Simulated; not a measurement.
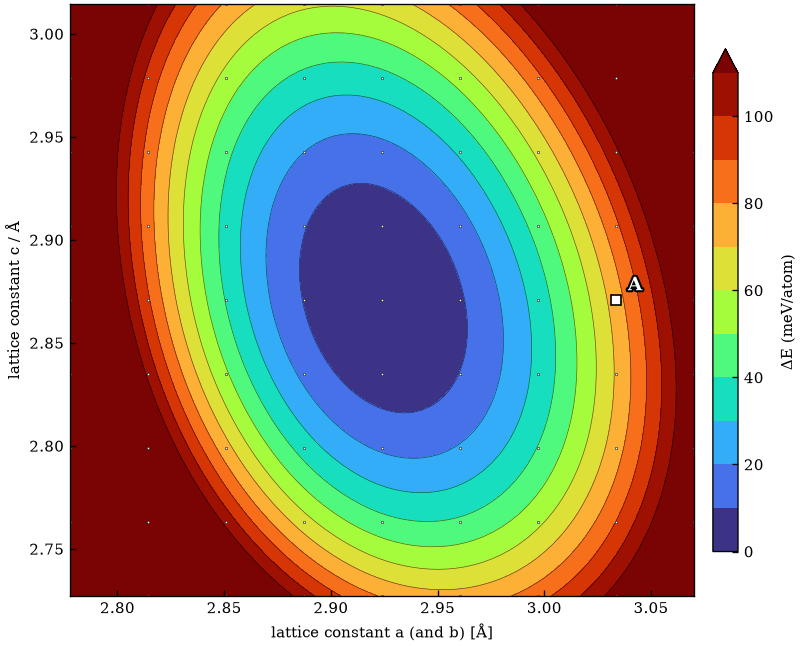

TaN (P-6m2, No. 187; 2 atoms in the cell). The energy is mapped over the lattice constants a and c of the conventional cell. Coordinates scanned: (1) lattice constant a (and b); (2) lattice constant c. Nothing is relaxed (symmetry fixes all fractional coordinates). The grid has 9 × 9 points. All energies are given in meV/atom relative to the lowest grid point. Computed with DFT PBEsol, scalar-relativistic, plane waves, PAW. Settings: cutoff 520 eV, k-mesh 18×18×16 in the order of the run's cell vectors, gaussian smearing 0.15 eV, no spin polarisation.

The picture shows filled contours, dots at the grid points, one colour for all values above the top of the scale, the point A. Between grid points the surface is interpolated.

Q: Is A at rest? If not, where is it pushed?

A: A, at lattice constant a (and b) = 3.034 Å, lattice constant c = 2.871 Å, is not a stationary point. The computed force is 1300 meV/atom for each Å towards smaller values of lattice constant a (and b) and 240 meV/atom for each Å towards smaller values of lattice constant c.

Time and hardware: the run behind this (2 atoms in its input) needed 4.6 min of wall time on one thread of AMD EPYC 9R45 (Zen 5). The command was `dft run input.yaml --threads 1 --pin off --max-ram 2048MiB --backend cpu --events-out ev --progress --plain --runs-dir out`. The host was shared with other jobs. The program was a development build.
